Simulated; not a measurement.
The structure in question:

```cif
data_structure
_symmetry_space_group_name_H-M 'P 1'
_symmetry_Int_Tables_number 1
_cell_length_a 4.3045
_cell_length_b 4.3045
_cell_length_c 24.9079
_cell_angle_alpha 90.000
_cell_angle_beta 90.000
_cell_angle_gamma 120.000
_cell_volume 399.68
loop_
_atom_site_label
_atom_site_type_symbol
_atom_site_fract_x
_atom_site_fract_y
_atom_site_fract_z
_atom_site_occupancy
As1 As 0.00000 0.00000 0.34246 1
In1 In 0.33333 0.66667 0.37774 1
As2 As 0.33333 0.66667 0.48357 1
In2 In 0.66667 0.33333 0.51641 1
As3 As 0.66667 0.33333 0.62724 1
In3 In 0.00000 0.00000 0.65754 1
```

Question: What does this file describe?

Answer: The material is InAs. The cell has 6 atoms, namely 3 In, 3 As. In takes three kinds of site: 1b with four As in a tetrahedral arrangement at 2.64 Å; 1c with four As in a tetrahedral arrangement at 2.62 to 2.76 Å; 1a with three As in a trigonal pyramidal arrangement at 2.60 Å. As takes three kinds of site: 1a with three In in a trigonal pyramidal arrangement at 2.64 Å; 1b with four In in a tetrahedral arrangement at 2.62 to 2.64 Å; 1c with four In in a distorted tetrahedral arrangement at 2.60 to 2.76 Å. The contacts within bonding distance build InAs layers parallel to (001).

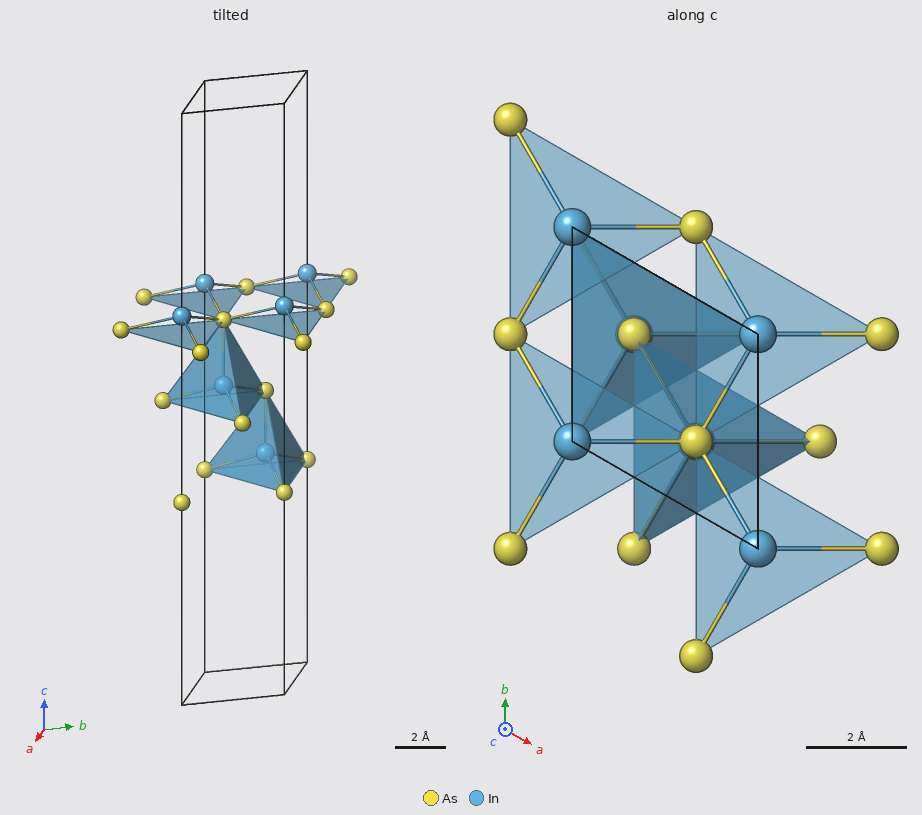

A polyhedral rendering, viewed slightly off an axis and along the c axis. The outline marks the simulation cell. Some atoms of the next cells are drawn as well.

The initial geometry was a structure based on an entry of the Crystallography Open Database, from which, or from its relaxed cell, a slab was cut. The atoms were relaxed in a fixed cell with the program, DFT PBEsol, scalar-relativistic, plane waves, PAW, but for three held in place.

Timing: a run of the PBEsol relaxation behind this (6 atoms in its input) needed 42 s (wall time) on 4 threads of Intel Xeon at 2.5 GHz (Skylake/Cascade Lake), with a peak memory of 0.93 GiB. Command: `dft run input.yaml --threads 4 --pin off --max-ram 10240MiB --backend cpu --events-out ev --progress --plain --runs-dir out`. The host was shared, and the program was a development build.
